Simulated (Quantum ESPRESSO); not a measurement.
Run report: ZnSe, single-point calculation (part 1 of 2)

System: ZnSe (2 atoms in the cell).
Method: Kohn-Sham DFT of a periodic cell, vdW-DF-cx0, SG15 PBE 1.2, no spin polarisation (Quantum ESPRESSO 7.5).

The structure derives from an entry of the Crystallography Open Database. The volume is scaled by 0.94.

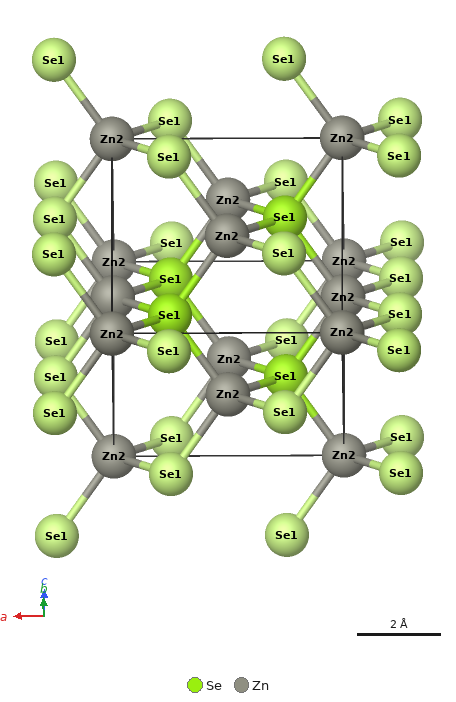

*The input geometry (ball-and-stick view of the cell 4 times as large as that of the calculation, set on its symmetry axes, seen at an oblique angle; neighbours outside the cell are drawn fainter; atoms are numbered from 1 in the order of the input).*

**Input**
```
&CONTROL
  calculation = 'scf'
  prefix = 'pwscf'
  outdir = './tmp'
  pseudo_dir = './pseudo'
  tprnfor = .true.
  tstress = .true.
  disk_io = 'nowf'
/
&SYSTEM
  ibrav = 0
  nat = 2
  ntyp = 2
  ecutwfc = 70
  nbnd = 17
  input_dft = 'vdw-df-cx0'
  occupations = 'fixed'
  nqx1 = 2
  nqx2 = 2
  nqx3 = 2
  ecutfock = 140
/
&ELECTRONS
  conv_thr = 1d-07
  electron_maxstep = 120
  mixing_beta = 0.5
  adaptive_thr = .true.
/
ATOMIC_SPECIES
Se    78.9710 Se_ONCV_PBE-1.2.upf
Zn    65.3800 Zn_ONCV_PBE-1.2.upf
CELL_PARAMETERS angstrom
   0.0000000000    2.7759511149    2.7759511149
   2.7759511149    0.0000000000    2.7759511149
   2.7759511149    2.7759511149    0.0000000000
ATOMIC_POSITIONS crystal
Se     0.7500000000    0.7500000000    0.7500000000
Zn     0.0000000000    0.0000000000    0.0000000000
K_POINTS automatic
4 4 4 0 0 0
```

Run on 2 threads of Arm Neoverse V1, 24 GiB of memory available, shared host.

Launched with:
```bash
OMP_NUM_THREADS=1 mpirun -n 2 pw.x -in pw.in > pw.out
```

**Output**
```
This program is part of the open-source Quantum ESPRESSO suite
     for quantum simulation of materials; please cite
         "P. Giannozzi et al., J. Phys.:Condens. Matter 21 395502 (2009);
         "P. Giannozzi et al., J. Phys.:Condens. Matter 29 465901 (2017);
         "P. Giannozzi et al., J. Chem. Phys. 152 154105 (2020);
          URL
     in publications or presentations arising from this work. More details at

     IMPORTANT: XC functional enforced from input :
     Exchange-correlation= VDW-DF-CX0
                           (   6   4  29   0   1   0   0)
     EXX-fraction              =        0.25
     Any further DFT definition will be discarded
     Please, verify this is what you really want

     Message from routine setup:
     using ibrav=0 with symmetry is DISCOURAGED, use correct ibrav instead

     Subspace diagonalization in iterative solution of the eigenvalue problem:
     a serial algorithm will be used

     EXX: q-point mesh:     2    2    2
     EXX: setup a grid of 40 q-points centered on each k-point
     (k+q)-points:
   0.0000000   0.0000000   0.0000000         1    1
  -0.3535534  -0.3535534   0.3535534         3    1
  -0.3535534   0.3535534  -0.3535534         3    4
  -0.7071068  -0.0000000   0.0000000         7    1
   0.3535534  -0.3535534  -0.3535534         3    3
  -0.0000000  -0.7071068   0.0000000         7    5
   0.0000000  -0.0000000  -0.7071068         7    9
   0.3535534   0.3535534   0.3535534         3    2
   0.1767767   0.1767767  -0.1767767         2    1
  -0.1767767  -0.1767767   0.1767767         2   -1
  -0.1767767   0.5303301  -0.5303301         5    4
   0.1767767  -0.5303301   0.5303301         5   -4
   0.5303301  -0.1767767  -0.5303301         5    5
  -0.5303301   0.1767767   0.5303301         5   -5
  -0.5303301  -0.5303301  -0.1767767         5  -11
   0.5303301   0.5303301   0.1767767         5   11
   0.3535534   0.0000000  -0.0000000         4    1
   0.0000000  -0.3535534   0.3535534         6    1
  -0.0000000   0.3535534  -0.3535534         6   -1
  -0.3535534  -0.0000000   0.0000000         4   -1
  -0.0000000   0.3535534   0.3535534         6    2
  -0.3535534   0.0000000   0.7071068         8   -9
   0.3535534  -0.0000000  -0.7071068         8    9
   0.0000000  -0.3535534  -0.3535534         6   -2
  -0.1767767  -0.5303301   0.5303301         5    1
   0.1767767  -0.1767767   0.1767767         2    4
   0.1767767   0.5303301  -0.5303301         5   -1
  -0.1767767   0.1767767  -0.1767767         2   -4
  -0.5303301  -0.1767767  -0.5303301         5   -8
   0.5303301  -0.5303301  -0.1767767         5   10
   0.5303301   0.1767767   0.5303301         5    8
  -0.5303301   0.5303301   0.1767767         5  -10
  -0.7071068   0.3535534  -0.0000000         8    1
   0.3535534   0.0000000   0.3535534         6   -6
  -0.3535534  -0.0000000   0.3535534         6   -5
   0.0000000   0.3535534  -0.0000000         4    5
  -0.3535534  -0.0000000  -0.3535534         6    6
   0.7071068  -0.3535534   0.0000000         8   -1
  -0.0000000  -0.3535534   0.0000000         4   -5
   0.3535534   0.0000000  -0.3535534         6    5

     --------------------
     sticks:   dense  smooth     PW     G-vecs:    dense   smooth      PW
     Min         534     534    156                11497    11497    1823
     Max         535     535    157                11498    11498    1824
     Sum        1069    1069    313                22995    22995    3647

     Using Slab Decomposition

     bravais-lattice index     =            0
     lattice parameter (alat)  =       7.4187  a.u.
     unit-cell volume          =     288.7101 (a.u.)^3
     number of atoms/cell      =            2
     number of atomic types    =            2
     number of electrons       =        26.00
     number of Kohn-Sham states=           17
     kinetic-energy cutoff     =      70.0000  Ry
     charge density cutoff     =     280.0000  Ry
     cutoff for Fock operator  =     140.0000  Ry
     scf convergence threshold =      1.0E-07
     mixing beta               =       0.5000
     number of iterations used =            8  plain     mixing
     Exchange-correlation= VDW-DF-CX0
                           (   6   4  29   0   1   0   0)
     EXX-fraction              =        0.25

     celldm(1)=   7.418664  celldm(2)=   0.000000  celldm(3)=   0.000000
     celldm(4)=   0.000000  celldm(5)=   0.000000  celldm(6)=   0.000000

     crystal axes: (cart. coord. in units of alat)
               a(1) = (   0.000000   0.707107   0.707107 )
               a(2) = (   0.707107   0.000000   0.707107 )
               a(3) = (   0.707107   0.707107   0.000000 )

     reciprocal axes: (cart. coord. in units 2 pi/alat)
               b(1) = ( -0.707107  0.707107  0.707107 )
               b(2) = (  0.707107 -0.707107  0.707107 )
               b(3) = (  0.707107  0.707107 -0.707107 )

     PseudoPot. # 1 for Se read from file:
     Se_ONCV_PBE-1.2.upf
     Pseudo is Norm-conserving, Zval =  6.0
     Generated using ONCVPSP code by D. R. Hamann
     Using radial grid of  602 points,  6 beta functions with:
                l(1) =   0
                l(2) =   0
                l(3) =   1
                l(4) =   1
                l(5) =   2
                l(6) =   2

     PseudoPot. # 2 for Zn read from file:
     Zn_ONCV_PBE-1.2.upf
     Pseudo is Norm-conserving, Zval = 20.0
     Generated using ONCVPSP code by D. R. Hamann
     Using radial grid of  602 points,  6 beta functions with:
                l(1) =   0
                l(2) =   0
                l(3) =   1
                l(4) =   1
                l(5) =   2
                l(6) =   2

     atomic species   valence    mass     pseudopotential
     Se                6.00    78.97100     Se( 1.00)
     Zn               20.00    65.38000     Zn( 1.00)

     24 Sym. Ops. (no inversion) found

   Cartesian axes

     site n.     atom                  positions (alat units)
         1        Se     tau(   1) = (   1.0606602   1.0606602   1.0606602  )
         2        Zn     tau(   2) = (   0.0000000   0.0000000   0.0000000  )

     number of k points=     8
                       cart. coord. in units 2pi/alat
        k(    1) = (   0.0000000   0.0000000   0.0000000), wk =   0.0312500
        k(    2) = (   0.1767767   0.1767767  -0.1767767), wk =   0.2500000
        k(    3) = (  -0.3535534  -0.3535534   0.3535534), wk =   0.1250000
        k(    4) = (   0.3535534   0.0000000   0.0000000), wk =   0.1875000
        k(    5) = (  -0.1767767  -0.5303301   0.5303301), wk =   0.7500000
        k(    6) = (   0.0000000  -0.3535534   0.3535534), wk =   0.3750000
        k(    7) = (  -0.7071068   0.0000000   0.0000000), wk =   0.0937500
        k(    8) = (  -0.7071068   0.3535534   0.0000000), wk =   0.1875000

     Dense  grid:    22995 G-vectors     FFT dimensions: (  40,  40,  40)

     EXX: ACE will be initialized later

     Initial potential from superposition of free atoms

     starting charge      25.9594, renormalised to      26.0000

     %%%%%%%%%%%%%%%%%%%%%%%%%%%%%%%%%%%%%%%%%%%%%%%%%%%%%%%%%%%%%%%%%%%%%%%%
     %                                                                      %
     % You are using vdW-DF, which was implemented by the Thonhauser group. %
     % Please cite the following two papers that made this development      %
     % possible and the two reviews that describe the various versions:     %
     %                                                                      %
     %   T. Thonhauser et al., PRL 115, 136402 (2015).                      %
     %   T. Thonhauser et al., PRB 76, 125112 (2007).                       %
     %   K. Berland et al., Rep. Prog. Phys. 78, 066501 (2015).             %
     %   D.C. Langreth et al., J. Phys.: Condens. Matter 21, 084203 (2009). %
     %                                                                      %
     % If you are calculating stress with vdW-DF, please also cite:         %
     %                                                                      %
     %   R. Sabatini et al., J. Phys.: Condens. Matter 24, 424209 (2012).   %
     %                                                                      %
     %%%%%%%%%%%%%%%%%%%%%%%%%%%%%%%%%%%%%%%%%%%%%%%%%%%%%%%%%%%%%%%%%%%%%%%%

     %%%%%%%%%%%%%%%%%%%%%%%%%%%%%%%%%%%%%%%%%%%%%%%%%%%%%%%%%%%%%%%%%%%%%%%%
     %                                                                      %
     %  vdW-DF NEWS:                                                        %
     %                                                                      %
     %  * vdW-DF3 is now available. DOI: 10.1021/acs.jctc.0c00471           %
     %    use with input_dft = 'vdW-DF3-opt1' or 'vdW-DF3-opt2'             %
     %                                                                      %
     %  * Unscreened and range-separated hybrid vdW-DF-cx functionals       %
     %    DOI: 10.1063/1.4986522 and 10.1088/1361-648X/ac2ad2               %
     %    use with input_dft = 'vdW-DF-cx0'    and 'vdW-DF-ahcx'            %
     %  * Unscreened and range-separated hybrid vdW-DF2-b86r functionals    %
     %    DOI: 10.1063/1.4986522 and DOI: 10.1103/PhysRevX.12.041003        %
     %    use with input_dft = 'vdW-DF2-br0' and 'vdW-DF2-ahbr'             %
     %                                                                      %
     %%%%%%%%%%%%%%%%%%%%%%%%%%%%%%%%%%%%%%%%%%%%%%%%%%%%%%%%%%%%%%%%%%%%%%%%

     Starting wfcs are random

     Self-consistent Calculation

     iteration #  1     ecut=    70.00 Ry     beta= 0.50
     Davidson diagonalization with overlap
     ethr =  1.00E-02,  avg # of iterations = 11.9

     Threshold (ethr) on eigenvalues was too large:
     Diagonalizing with lowered threshold

     Davidson diagonalization with overlap
     ethr =  4.38E-04,  avg # of iterations =  1.2

     total energy              =    -419.09256172 Ry
     estimated scf accuracy    <       0.10769581 Ry

     iteration #  2     ecut=    70.00 Ry     beta= 0.50
     Davidson diagonalization with overlap
     ethr =  4.14E-04,  avg # of iterations =  2.0

     total energy              =    -419.12613487 Ry
     estimated scf accuracy    <       0.01273360 Ry

     iteration #  3     ecut=    70.00 Ry     beta= 0.50
     Davidson diagonalization with overlap
     ethr =  4.90E-05,  avg # of iterations =  1.9

     total energy              =    -419.12742255 Ry
     estimated scf accuracy    <       0.00133582 Ry

     iteration #  4     ecut=    70.00 Ry     beta= 0.50
     Davidson diagonalization with overlap
     ethr =  5.14E-06,  avg # of iterations =  3.0

     End of self-consistent calculation

          k = 0.0000 0.0000 0.0000 (  2837 PWs)   bands (ev):

  -117.3140 -71.5236 -71.5236 -71.5236  -5.8099   1.1856   1.1856   1.1856
     1.6250   1.6250   7.9228   7.9228   7.9228   9.3069  13.5866  13.5866
    13.5866

          k = 0.1768 0.1768-0.1768 (  2848 PWs)   bands (ev):

  -117.3140 -71.5237 -71.5236 -71.5236  -5.3960   1.2235   1.2453   1.2453
     1.6248   1.6248   4.6694   7.3805   7.3805  10.6924  14.2633  14.2633
    14.5593

          k =-0.3536-0.3536 0.3536 (  2884 PWs)   bands (ev):

  -117.3140 -71.5238 -71.5236 -71.5236  -4.8970   1.2878   1.2878   1.6479
     1.6479   1.8024   2.2017   6.9428   6.9428  10.4366  14.1716  14.1716
    16.4909

          k = 0.3536 0.0000 0.0000 (  2858 PWs)   bands (ev):

  -117.3140 -71.5237 -71.5236 -71.5236  -5.2565   1.1334   1.3158   1.3158
     1.5903   1.6545   4.9096   6.5061   6.5061  11.6567  11.9956  16.0098
    16.0098

          k =-0.1768-0.5303 0.5303 (  2853 PWs)   bands (ev):

  -117.3140 -71.5238 -71.5237 -71.5237  -4.7526   1.2534   1.3863   1.4838
     1.6582   1.7703   2.9829   5.1991   6.1286  11.5397  13.5597  15.4572
    16.2802

          k = 0.0000-0.3536 0.3536 (  2854 PWs)   bands (ev):

  -117.3140 -71.5237 -71.5237 -71.5236  -4.9224   1.2937   1.3246   1.4297
     1.6094   1.6759   3.5060   5.0792   6.8936  12.0928  14.2668  14.7739
    15.1970

          k =-0.7071 0.0000 0.0000 (  2874 PWs)   bands (ev):

  -117.3140 -71.5238 -71.5237 -71.5237  -4.5844   1.1450   1.4892   1.4892
     1.6840   1.8190   2.8595   5.4626   5.4626  10.6048  11.2542  19.0183
    19.4926

          k =-0.7071 0.3536 0.0000 (  2832 PWs)   bands (ev):

  -117.3140 -71.5237 -71.5237 -71.5237  -4.5782   1.2998   1.4349   1.5671
     1.5910   1.9784   2.8632   4.8575   4.8908  13.2800  13.6757  14.8835
    15.5081

     highest occupied, lowest unoccupied level (ev):     7.9228    9.3069

!    total energy              =    -419.12748596 Ry
     estimated scf accuracy    <       0.00032056 Ry

     convergence has been achieved in   4 iterations

     Using ACE for calculation of exact exchange

     EXX grid:     7991 G-vectors     FFT dimensions: (  27,  27,  27)
     ACE projected onto    17 (nbndproj) and applied to    17 (nbnd) bands

     EXX: now go back to refine exchange calculation

     Self-consistent Calculation

     iteration #  1     ecut=    70.00 Ry     beta= 0.50
     Davidson diagonalization with overlap
     ethr =  5.14E-06,  avg # of iterations =  3.6

     total energy              =    -419.35871753 Ry
     estimated scf accuracy    <       0.00358768 Ry

     iteration #  2     ecut=    70.00 Ry     beta= 0.50
     Davidson diagonalization with overlap
     ethr =  1.38E-05,  avg # of iterations =  2.0

     End of self-consistent calculation

          k = 0.0000 0.0000 0.0000 (  2837 PWs)   bands (ev):
```

Time and hardware: the vdW-DF-cx0 single point behind this (2 atoms in its input) took 75 s of wall time on 2 MPI ranks of Arm Neoverse V1. The machine was shared, so the time is rough.
